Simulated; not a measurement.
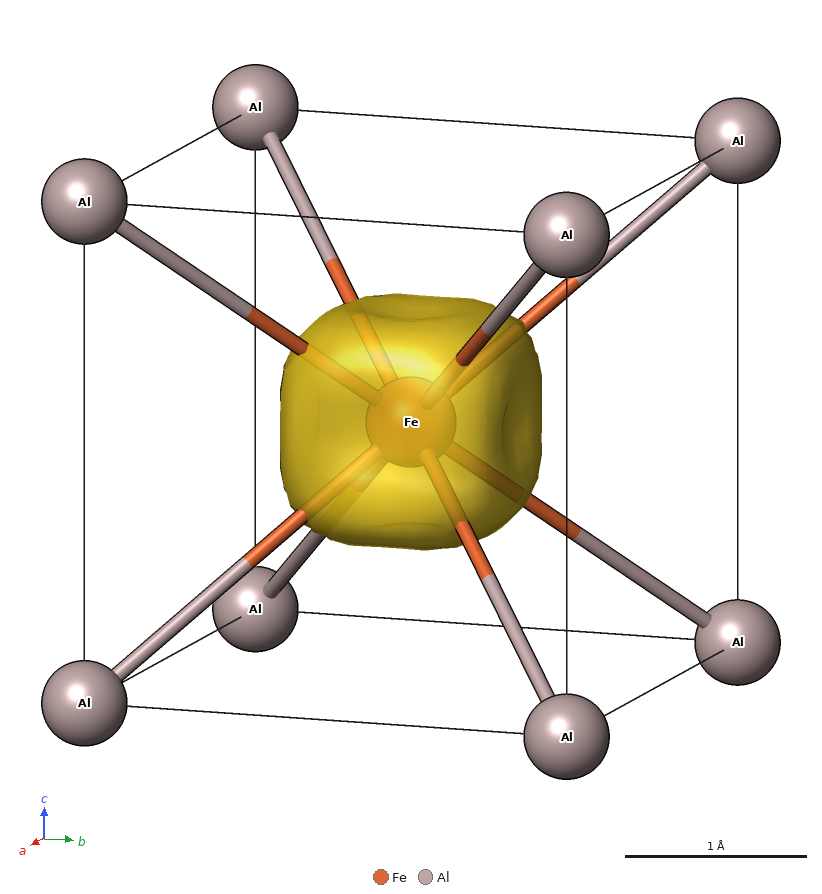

Figure 1: AlFe. Isosurface of the magnetisation density (up minus down) at +0.08 e/Å³ (yellow), seen slightly off an axis. Sticks mark near contacts.

Space group Pm-3m; spin-polarised.

Computed with an electronic-structure code, Kohn-Sham DFT of a periodic cell, revPBE with D4, built-in PAW.

### Which atoms carry the moments, and with what signs?

The largest spin moments sit on Fe: +0.6 μB in one cell of 2 atoms: parallel main moments, as they must be, since the calculation's own cell holds one magnetic site. The cell of the calculation (2 atoms) carries 0.6 μB of net spin moment.

Run time: the revPBE+D4 cell relaxation behind this (2 atoms in its input) needed 3.4 s on 2 threads of Intel Xeon 6975P-C (Granite Rapids), with a peak memory of 0.34 GiB. The host was shared, and the program was a development build.
